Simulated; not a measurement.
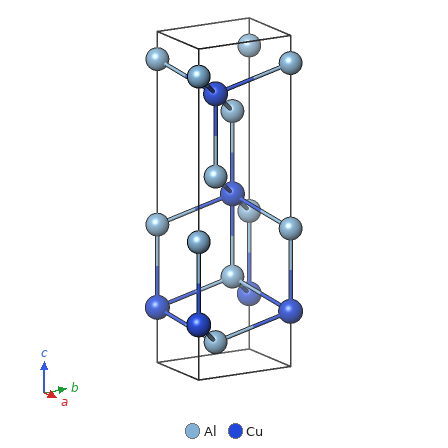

System: Al₂Cu, space group Fm-3m (No. 225). The picture shows the cell.

Starting cell:
```yaml
crystal:
  lattice:
    - [-2.02736, 2.02736, -2.86699]
    - [-2.02736, -2.02736, 2.86699]
    - [0.00000, 8.10943, 5.73398]
  atoms:
    - { symbol: Al, position: [0.00000, 0.00000, 0.91665] }
    - { symbol: Al, position: [0.33333, 0.66667, 0.24998] }
    - { symbol: Al, position: [0.66667, 0.33333, 0.58332] }
    - { symbol: Al, position: [0.33333, 0.66667, 0.74998] }
    - { symbol: Al, position: [0.66667, 0.33333, 0.08332] }
    - { symbol: Al, position: [0.00000, 0.00000, 0.41665] }
    - { symbol: Cu, position: [0.66667, 0.33333, 0.83332] }
    - { symbol: Cu, position: [0.00000, 0.00000, 0.16665] }
    - { symbol: Cu, position: [0.33333, 0.66667, 0.49998] }
```

How it was computed, with an electronic-structure code: rigid opening of a crystal across a plane by lengthening cell vector c along the normal, one cut a cell, unrelaxed, by plane-wave density functional theory with PAW datasets, free energies less that of the undisturbed cell; scalar-relativistic. Level: r2SCAN, no spin polarisation.

- wave cutoff: 500 eV
- k mesh: 13×13×5
- occupations: Gaussian
- smearing width: 0.15 eV
- k shift: (0, 0, 0) (mesh steps)
- start: relaxed
- height of the cut: 0 (fraction of cell vector c)

What does the calculation give for the separation energy and traction against opening? The opening takes the values 0.0, 0.5, 1.0, 2.0, 3.0, 6.0 Å.

The separation energy rises from 0.0 mJ/m² at opening 0.0 Å to 2996.8 mJ/m² at 6.0 Å. The traction goes from 0.29 GPa at opening 0.0 Å to 0.02 GPa at 6.0 Å, not monotonically, with a high of 18.94 GPa at 0.5 Å. The greatest sampled traction is 18.9 GPa. The opening at greatest traction is 0.5 Å. The spacing at cut is 1.66 Å.

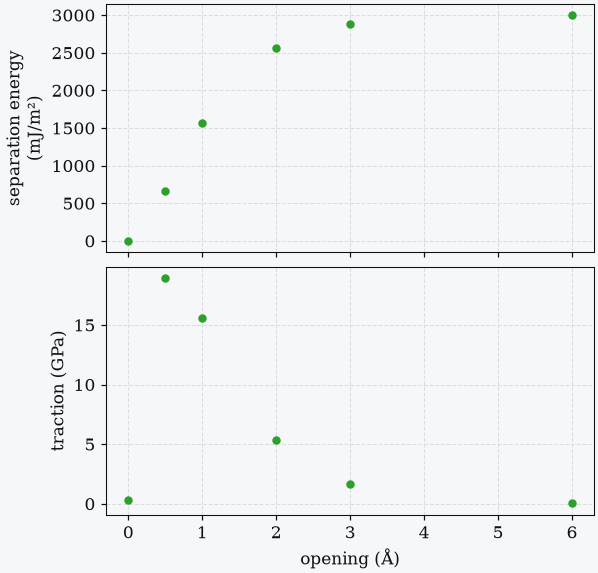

Timing: 6 of the runs behind this (r2SCAN single point; inputs of 9 atoms) took 52 s to 1.7 min of wall time each (median 66 s), on 2 threads of virtual AMD Turin (Zen 5). Launch command: `dft run input.yaml --threads 2 --pin off --max-ram 5120MiB --backend cpu --events-out ev --progress --plain --runs-dir out`. The hosts were shared, so the times are rough. The program was a development build.
